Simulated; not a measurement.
**A series of single points on CrB2**

System: CrB2 (3 atoms in the cell).
Method: Kohn-Sham DFT of a periodic cell, PBEsol, built-in PAW, spin-polarised.

The 6 runs differ only in the geometry, by an even scaling of the cell at fixed fractional positions. The structure derives from an entry of the Crystallography Open Database.

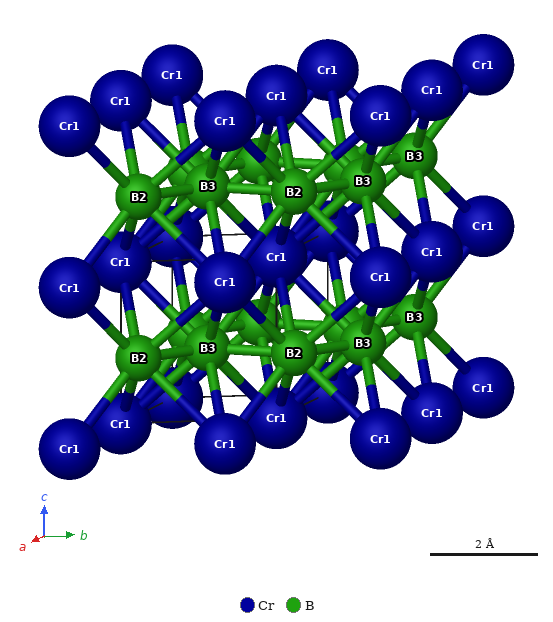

Figure 1. The structure of run 4 (ball-and-stick view of the cell of the calculation, repeated 2 × 2 × 2, seen slightly off an axis; atoms are numbered from 1 in the order of the input).

## Input of run 4
```yaml
crystal:
  lattice:
    - [2.9896694474, 0.0, 0.0]
    - [-1.4948347237, 2.5891296903, 0.0]
    - [0.0, 0.0, 3.0903317183]
  atoms:
    - { symbol: Cr, position: [0.0, 0.0, 0.0], spin: 3.0 }
    - { symbol: B, position: [0.6666666667, 0.3333333333, 0.5] }
    - { symbol: B, position: [0.3333333333, 0.6666666667, 0.5] }
hamiltonian:
  xc: pbesol
  pseudopotentials: { kind: paw }
magnetization:
  spin_polarized: true
kpoints:
  mp_grid: { grid: [10, 10, 9] }
scf:
  occupations: { method: fermi_dirac, width: 0.05 }
output:
  forces: true
  stress: true
  eigenvalues: true
```

Command:
```bash
dft run input.yaml --threads 2 --pin off --max-ram 5632MiB --backend cpu --events-out ev --progress --plain --runs-dir out
```

Run 5 differs from it as follows:
```diff
-    - [2.9896694474, 0.0, 0.0]
-    - [-1.4948347237, 2.5891296903, 0.0]
-    - [0.0, 0.0, 3.0903317183]
+    - [3.0090834293, 0.0, 0.0]
+    - [-1.5045417147, 2.6059426919, 0.0]
+    - [0.0, 0.0, 3.1103993697]
```

## Results, with one run withheld

```tsv
run	volume per atom (Å³)	free energy per atom, from the lowest run given (meV)	pressure (GPa)
1	7.348	1.59	4.72
2	7.505	0.00	−1.33
3	7.661	3.95	−6.64
4	7.974	25.89	−15.56
5	8.130	?	?
6	8.286	63.57	−22.62
```

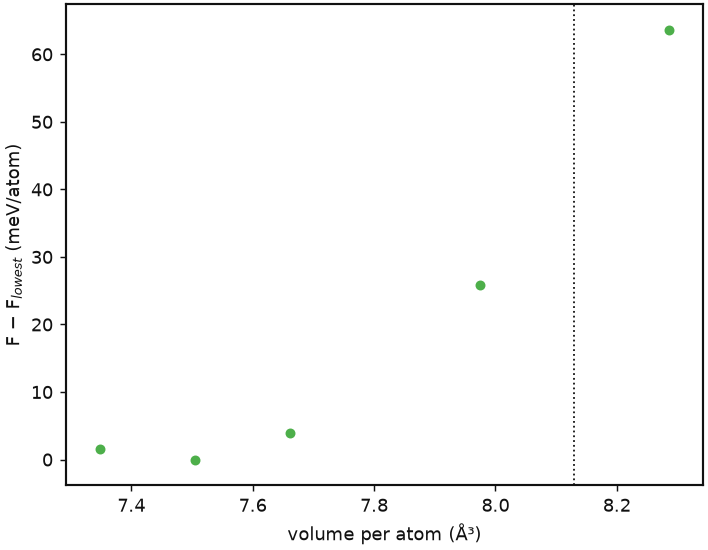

Figure 2. Free energy per atom of the runs given; the dotted line marks run 5.

Fit the runs given and predict run 5.

A cubic polynomial in V^(−2/3) (the Birch–Murnaghan form), fitted to the 5 runs given, misses them by at most 0.03 meV per atom. With x = V^(−2/3) − 0.25551 Å⁻², it reads F = 7.9293 − 2588.6 x + 2.0764e+05 x² + 68799 x³ (meV per atom). At run 5 it gives 42.97 meV per atom, and the run itself gives 42.99. The slope of the fit gives a pressure −dF/dV of −19.41 GPa there, and the run prints −19.40 GPa. The fit has its minimum at 7.469 Å³ per atom, where V d²F/dV² gives 273 GPa. Cell shape and fractional positions are held, so this is the stiffness under even scaling; the relaxed bulk modulus wasn't computed.

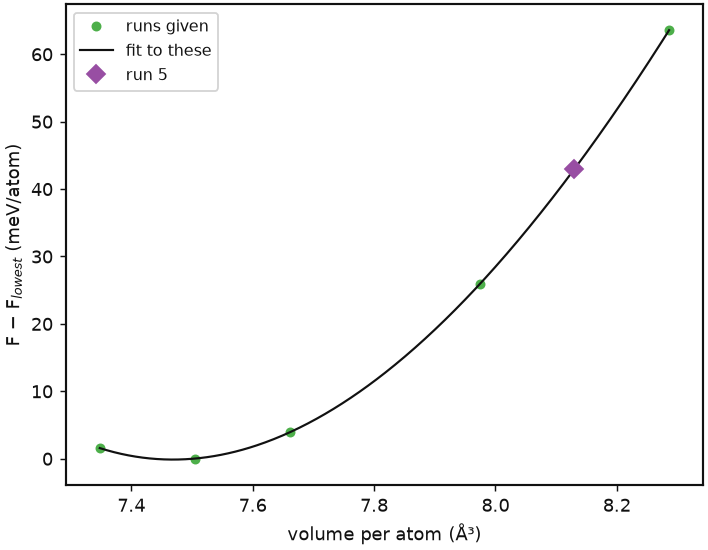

Figure 3. The fit and the withheld run.

## Output, shortened to warnings, some set-up lines, iterations and results (run 5)
```
Basis set: ecut = 420 eV, 467 PW (Γ), exchange–correlation on 48×48×48 points (8 copies of the dense FFT grid, shifted against one another)
Symmetry: 24 space group operations
k-points: 70 of 900
Initial density: superposition of atomic densities (chi_scale 0.1, normalization cell)
[...]
SCF iter   1: F=—  HF=-3660.804413 eV  |F-HF|=—  |Δ(HF+E_count)|=         —  Δρ=2.49e-1 (↑2.49e-1 ↓5.93e-2)  dr2=2.07e1  dr2_m=3.69e0  M=0.633 μB ∫|m|=0.646 μB  β_m=0.30  …
SCF iter   2: F=—  HF=-3657.012026 eV  |F-HF|=—  |Δ(HF+E_count)|=    3.79e0  Δρ=1.16e-1 (↑1.16e-1 ↓4.06e-2)  dr2=5.43e0  dr2_m=9.03e-1  M=1.003 μB ∫|m|=1.024 μB  β_m=0.43  …
SCF iter   3: F=—  HF=-3655.186442 eV  |F-HF|=—  |Δ(HF+E_count)|=    1.83e0  Δρ=3.81e-2 (↑3.81e-2 ↓1.24e-2)  dr2=1.76e-1  dr2_m=8.37e-2  M=1.545 μB ∫|m|=1.654 μB  β_m=0.52  …
SCF iter   4: F=—  HF=-3655.419872 eV  |F-HF|=—  |Δ(HF+E_count)|=   2.33e-1  Δρ=1.21e-2 (↑1.21e-2 ↓9.79e-3)  dr2=8.25e-2  dr2_m=4.40e-3  M=1.468 μB ∫|m|=1.599 μB  β_m=0.49  …
SCF iter   5: F=—  HF=-3655.492822 eV  |F-HF|=—  |Δ(HF+E_count)|=   7.30e-2  Δρ=8.66e-3 (↑6.82e-3 ↓8.66e-3)  dr2=3.89e-3  dr2_m=1.25e-2  M=1.390 μB ∫|m|=1.514 μB  β_m=0.75  …
SCF iter   6: F=—  HF=-3655.518264 eV  |F-HF|=—  |Δ(HF+E_count)|=   2.54e-2  Δρ=4.90e-3 (↑4.90e-3 ↓7.09e-4)  dr2=6.24e-3  dr2_m=1.30e-3  M=1.349 μB ∫|m|=1.466 μB  β_m=0.65  …
SCF iter   7: F=—  HF=-3655.517742 eV  |F-HF|=—  |Δ(HF+E_count)|=   5.22e-4  Δρ=1.14e-3 (↑1.14e-3 ↓2.56e-4)  dr2=4.22e-4  dr2_m=5.76e-5  M=1.337 μB ∫|m|=1.452 μB  β_m=0.82  …
SCF iter   8: F=—  HF=-3655.517809 eV  |F-HF|=—  |Δ(HF+E_count)|=   6.73e-5  Δρ=3.14e-4 (↑3.14e-4 ↓4.59e-5)  dr2=2.64e-5  dr2_m=5.74e-6  M=1.335 μB ∫|m|=1.449 μB  β_m=0.77  …
SCF iter   9: F=—  HF=-3655.517811 eV  |F-HF|=—  |Δ(HF+E_count)|=   1.75e-6  Δρ=9.87e-5 (↑9.87e-5 ↓5.40e-5)  dr2=5.51e-7  dr2_m=1.27e-6  M=1.335 μB ∫|m|=1.449 μB  β_m=0.88  …
SCF iter  10: F=—  HF=-3655.517810 eV  |F-HF|=—  |Δ(HF+E_count)|=   1.73e-7  Δρ=2.74e-5 (↑9.98e-6 ↓2.74e-5)  dr2=2.41e-7  dr2_m=4.70e-8  M=1.335 μB ∫|m|=1.449 μB  β_m=0.80  …
SCF iter  11: F=—  HF=-3655.517810 eV  |F-HF|=—  |Δ(HF+E_count)|=   6.42e-9  Δρ=3.97e-6 (↑3.97e-6 ↓2.59e-6)  dr2=5.58e-10  dr2_m=2.39e-9  M=1.335 μB ∫|m|=1.449 μB  β_m=0.90  …
SCF iter  12: F=-3655.517810 eV  HF=-3655.517810 eV  |F-HF|=1.44e-10  |Δ(HF+E_count)|=  1.56e-10  Δρ=4.14e-7 (↑4.14e-7 ↓3.36e-7)  dr2=1.61e-10  dr2_m=3.97e-12  M=1.335 μB …
SCF 1 converged in 12 iterations: F = -3655.517810 eV  dr2 = 1.61e-10
the search or the solves at the SCF's close seem to have found levels that the self-consistency loop had missed (the run counts 1). By its estimate they hold under 1e-12 electrons; where the run keeps them, the occupations were computed again with them
SCF converged after 12 iterations
Magnetization: 1.3352 μB (10.6676 up, 9.3324 down)
Absolute magnetization: 1.4492 μB (∫|ρ↑−ρ↓|, with the PAW one-centre terms)
Spin contamination: 0.0189 ħ² per cell (⟨S²⟩ above its minimum at these occupations)
Per-site moments (μB) at R_I (Å): [(1.2755253811157317, 0.961827623814547), (-0.016800648675183726, 0.7166342402698319), (-0.016800648675183775, 0.7166342402698319)]
Free energy (F): -3655.517810 eV
Harris-Foulkes:  -3655.517810 eV  (|F-HF|=1.44e-10)
Internal energy: -3655.500589 eV  (E = F + TS)
E sigma→0 (E₀):  -3655.509200 eV
Entropy (-TS):   -0.017221 eV (-5.740 meV/atom)
Fermi energy:    15.653538 eV
--- Per-component energies (eV) ---
  E_band       = -151.643600
  E_kinetic    = 442.162074
  E_local      = -1498.159656  (includes V_loc(G=0)·N_el)
  E_nonlocal   = 103.305875
  E_hartree    = 650.590157
  E_xc         = -203.420392
  E_vxc        = -254.872783  (∫ρ·V_xc dr)
  E_paw        = -1318.912920  (= ΣΔE_a)
  E_vpaw       = -245.259204  (= ΣTr[D̂ρ^β])
  E_aug_tail   = 0.000352  (compensation charges beyond the density's cutoff)
  E_ewald      = -1831.255500
  E_core_change = 0.189421  (= ΣΔE_core)
  E_smearing   = -0.017221  (= −TS)
  E_closure    = 0.000000  (closes the sum)
  Σ components = -3655.517810   (vs F -3655.517810, Δ=0.00e0)
--- Forces (eV/Å), atoms counted from 1 ---
  atom   1  Cr    -0.00000000    -0.00000000     0.00000000
  atom   2  B     -0.00000000    -0.00000000     0.00000000
  atom   3  B      0.00000000     0.00000000     0.00000000
  max |Σ_I F_I| component: 1.30e-16 eV/Å
--- Stress (GPa, compression-positive) ---
      -18.545678       0.000000       0.000000
        0.000000     -18.545678      -0.000000
        0.000000      -0.000000     -21.102457
  P = ⅓ Tr σ = -19.3979 GPa (-193.979 kbar)
```
